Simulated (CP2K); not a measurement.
# A series of single points on LaMg

System: LaMg (Pm-3m, 2 atoms in the cell).
Method: Kohn-Sham DFT of a periodic cell, PBEsol, GTH-PBE with UZH-TZVP basis, no spin polarisation (CP2K 2026.2).

The 6 runs differ only in the geometry, by an even scaling of the cell at fixed fractional positions. The structure derives from an entry of the Crystallography Open Database.

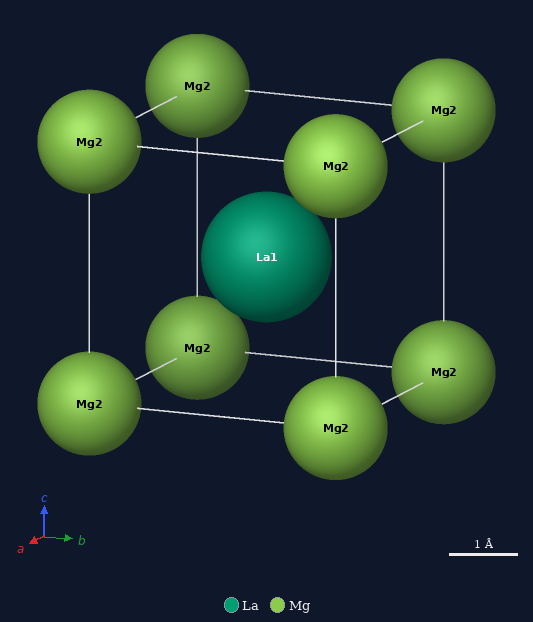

Figure 1. The structure of run 4 (spheres-only view of the cell of the calculation, seen slightly off an axis; atoms are numbered from 1 in the order of the input). An atom can appear more than once, as a periodic image.

**Input of run 4**
```
&GLOBAL
  PROJECT lamg_eos
  RUN_TYPE ENERGY_FORCE
  PRINT_LEVEL LOW
&END GLOBAL
&FORCE_EVAL
  METHOD QS
  STRESS_TENSOR ANALYTICAL
  &DFT
    BASIS_SET_FILE_NAME BASIS_MOLOPT_UCL
    BASIS_SET_FILE_NAME BASIS_MOLOPT_UZH
    POTENTIAL_FILE_NAME GTH_POTENTIALS
    WFN_RESTART_FILE_NAME previous-RESTART.kp
    &MGRID
      CUTOFF 1400
      REL_CUTOFF 60
      NGRIDS 4
    &END MGRID
    &QS
      METHOD GPW
      EPS_DEFAULT 1.0E-10
    &END QS
    &KPOINTS
      SCHEME MONKHORST-PACK 7 7 7
      GAMMA_CENTERED T
      SYMMETRY T
      SYMMETRY_BACKEND SPGLIB
    &END KPOINTS
    &SCF
      SCF_GUESS RESTART
      EPS_SCF 1.0E-6
      MAX_SCF 100
      ADDED_MOS 15
      CHOLESKY OFF
      EPS_EIGVAL 1.0E-7
      &DIAGONALIZATION ON
        ALGORITHM STANDARD
      &END DIAGONALIZATION
      &MIXING ON
        METHOD BROYDEN_MIXING
        ALPHA 0.4
        BETA 1.5
        NBUFFER 8
      &END MIXING
      &SMEAR ON
        METHOD FERMI_DIRAC
        ELECTRONIC_TEMPERATURE [K] 580.226
      &END SMEAR
    &END SCF
    &XC
      &XC_FUNCTIONAL
        &GGA_X_PBE_SOL
        &END GGA_X_PBE_SOL
        &GGA_C_PBE_SOL
        &END GGA_C_PBE_SOL
      &END XC_FUNCTIONAL
    &END XC
    &PRINT
      &KPOINTS ON
      &END KPOINTS
      &MULLIKEN ON
      &END MULLIKEN
      &MO ON
        ENERGIES T
        OCCUPATION_NUMBERS T
        &EACH
          QS_SCF 0
        &END EACH
        ADD_LAST NUMERIC
      &END MO
    &END PRINT
  &END DFT
  &SUBSYS
    &CELL
      A 3.9912590434 0.0000000000 0.0000000000
      B 0.0000000000 3.9912590434 0.0000000000
      C 0.0000000000 0.0000000000 3.9912590434
      PERIODIC XYZ
    &END CELL
    &COORD
      SCALED
      La  0.5000000000 0.5000000000 0.5000000000
      Mg  0.0000000000 0.0000000000 0.0000000000
    &END COORD
    &KIND La
      BASIS_SET TZVP-MOLOPT-SR-GTH-q11
      POTENTIAL GTH-PBE-q11
    &END KIND
    &KIND Mg
      BASIS_SET TZVP-MOLOPT-PBE-GTH-q10
      POTENTIAL GTH-PBE-q10
      POTENTIAL_FILE_NAME POTENTIAL_UZH
    &END KIND
    &PRINT
      &ATOMIC_COORDINATES ON
      &END ATOMIC_COORDINATES
      &CELL ON
      &END CELL
    &END PRINT
  &END SUBSYS
  &PRINT
    &FORCES ON
    &END FORCES
    &STRESS_TENSOR ON
    &END STRESS_TENSOR
  &END PRINT
&END FORCE_EVAL
```

Command:
```bash
OMP_NUM_THREADS=1 cp2k.psmp -i lamg_eos.inp -o lamg_eos.out
```

Run 3 differs from it as follows:
```diff
-      A 3.9912590434 0.0000000000 0.0000000000
-      B 0.0000000000 3.9912590434 0.0000000000
-      C 0.0000000000 0.0000000000 3.9912590434
+      A 3.9383884599 0.0000000000 0.0000000000
+      B 0.0000000000 3.9383884599 0.0000000000
+      C 0.0000000000 0.0000000000 3.9383884599
```

**Results, with one run withheld**

```csv
run,volume per atom (Å³),"free energy per atom, from the lowest run given (meV)",pressure (GPa)
1,29.297,7.18,2.10
2,29.921,0.75,1.22
3,30.544,?,?
4,31.791,0.00,−0.99
5,32.414,5.64,−1.61
6,33.037,13.00,−2.17
```

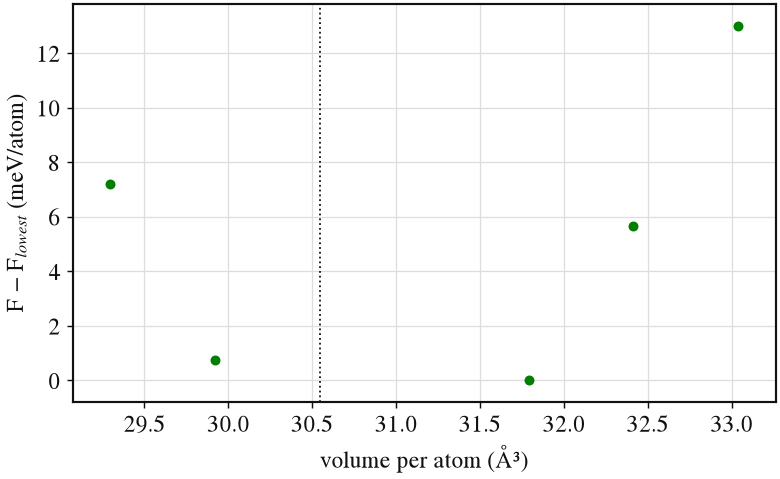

Figure 2. Free energy per atom of the runs given; the dotted line marks run 3.

What should run 3 give?

A cubic polynomial in V^(−2/3) (the Birch–Murnaghan form), fitted to the 5 runs given, misses them by at most 0.20 meV per atom. With x = V^(−2/3) − 0.10082 Å⁻², it reads F = −2.3836 − 1241.4 x + 7.8701e+05 x² − 2.4801e+06 x³ (meV per atom). At run 3 it gives −2.46 meV per atom, and the run itself gives −2.40. The slope of the fit gives a pressure −dF/dV of 0.41 GPa there, and the run prints 0.41 GPa. The fit has its minimum at 30.873 Å³ per atom, where V d²F/dV² gives 37.2 GPa: the bulk modulus at this level, since symmetry fixes the shape and the positions.

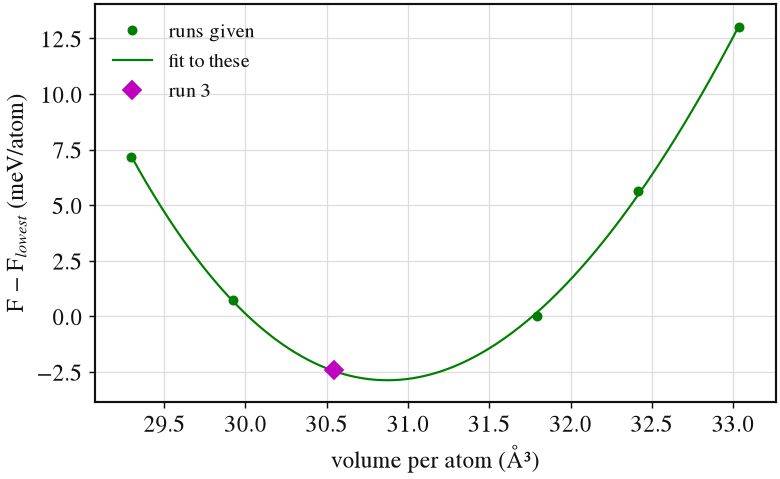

Figure 3. The fit and the withheld run.

**Some lines of the output (run 3)**
```
[...]
 CELL| Volume [angstrom^3]:                                            61.087964
 CELL_REF| Volume [angstrom^3]:                                        61.087964
                        Smear method:                                FERMI_DIRAC
  Step     Update method      Time    Convergence         Total energy    Change
  Fermi energy:                                                 0.26524188445589
  Total energy:                                               -94.80698817778163
  Total energy (extrapolated to T->0):                        -94.80651362824101
 MO| E(Fermi):            0.265242 a.u.          7.217599 eV
```

Cost: 6 timed runs behind this (PBEsol single point; inputs of 2 atoms) took 78 s to 1.9 min of wall time each (median 93 s), on one thread of Arm Neoverse V2. The hosts were shared with other jobs.
